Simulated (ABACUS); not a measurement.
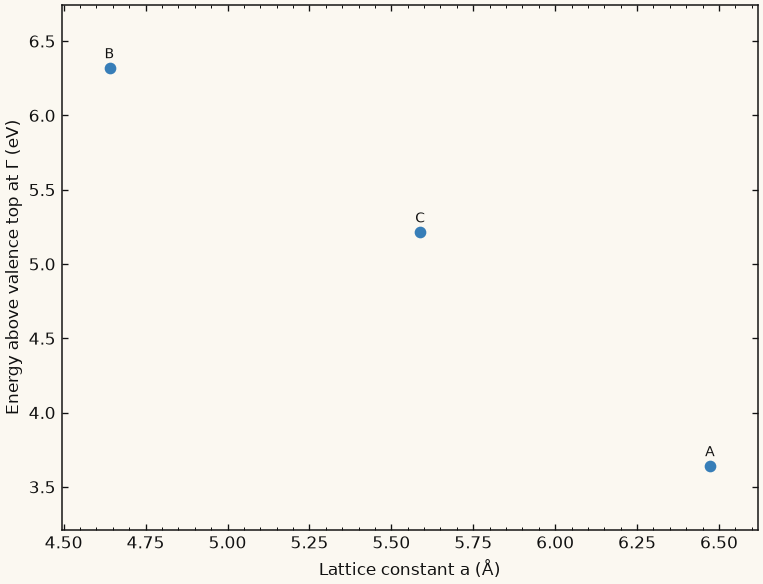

Lowest conduction level at Γ, counted from the valence-band top at Γ, for three rocksalt crystals against the lattice constant, each in its database cell. All by ABACUS with PBE, without spin-orbit coupling, no moments; potentials: PseudoDojo NC SR 0.4.1 PBE standard; SSSP 1.3 efficiency PBE.

Which letter is which compound? They are NaI, NaCl and NaF.

A is NaI; B is NaF; C is NaCl.

How does the value at Γ change from F to I?

NaF 6.32, NaCl 5.21 and NaI 3.64 eV: it falls at each step to the heavier element.

| compound | a (Å) | k mesh | Γ (eV) |
| --- | --- | --- | --- |
| NaF | 4.640 | 10×10×10 | 6.32 |
| NaCl | 5.588 | 6×6×6 | 5.21 |
| NaI | 6.473 | 7×7×7 | 3.64 |

LDA, GGA and most meta-GGA functionals understate gaps. NaCl: the cell is a database's computed one. NaI: spin-orbit coupling is left out, which matters for I. The cells aren't all at rest for this functional, so they lie at different pressures.

Wall-clock times with 2 atoms in the input: PBE single point (2 runs), 6.8 to 7.2 s each; PBE band structure, 16 s. They ran on 4 MPI ranks of various Intel Xeon processors. Each time covers all that its run computed. The hosts were shared with other jobs.
